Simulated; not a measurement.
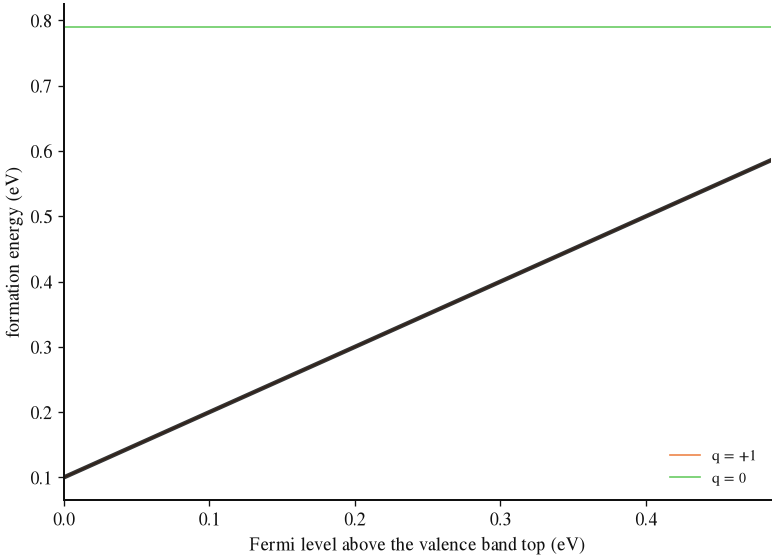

Method: charge states of a point defect in a periodic supercell, each relaxed, energies over the elements' standard states with the Fermi level at the host's valence band top, point-charge and potential alignment terms added, no band filling term, levels over that top; plane waves with PAW datasets; energies extrapolated to zero smearing. Level: LDA, allowed.

- host atoms in supercell: 54
- wave cutoff: 420 eV
- k mesh: 2×2×2
- occupations: Gaussian
- smearing width: 0.02 eV
- k shift: (0, 0, 0) (mesh steps)
- start displacement: 0.06 Å
- defect kind: substitution
- removed element: As
- added element: Te
- defect place: (0.75, 0.75, 0.75) (fraction of the host cell vector)
- host gap: 0.486 eV
- static dielectric xx yy zz: (15.83, 15.83, 15.83)

Cell as given: a = 3.962 Å, b = 3.962 Å, c = 3.962 Å, α = 60.00°, β = 60.00°, γ = 60.00°; 2 atoms.

Figure. Formation energy of each charge state against the Fermi level for substitution (removed As, added Te) in GaAs. The thick line follows the lowest charge state; the axis spans the host's computed gap.

Of the charges run, +1 is the lowest at every Fermi level in the gap, so no transition level between them lies inside it. Of the charges run, the lowest is +1 at the valence band top, +1 at mid-gap and +1 at the conduction band bottom, 0.49 eV higher. With the Fermi level at mid-gap the formation energy is 0.3 eV against the elements' standard states.

Caveats: a crossing between the sampled k points may be missed; charged cell in a neutralising background; coarse k mesh; narrow smearing for a metal; random start near the defect, other minima possible; small supercell; starting moments lost.

Wall times with 54 atoms in the input: LDA single point, 37 s; LDA relaxation (2 runs), 8 to 21 min each. They ran on 8 threads of Intel Xeon at 2.5 GHz (Skylake/Cascade Lake). Launch command: `dft run input.yaml --threads 8 --pin off --max-ram 20480MiB --backend cpu --events-out ev --progress --plain --runs-dir out`. This isn't a like-for-like benchmark. The machines were shared, so the times are rough. The program was a development build.
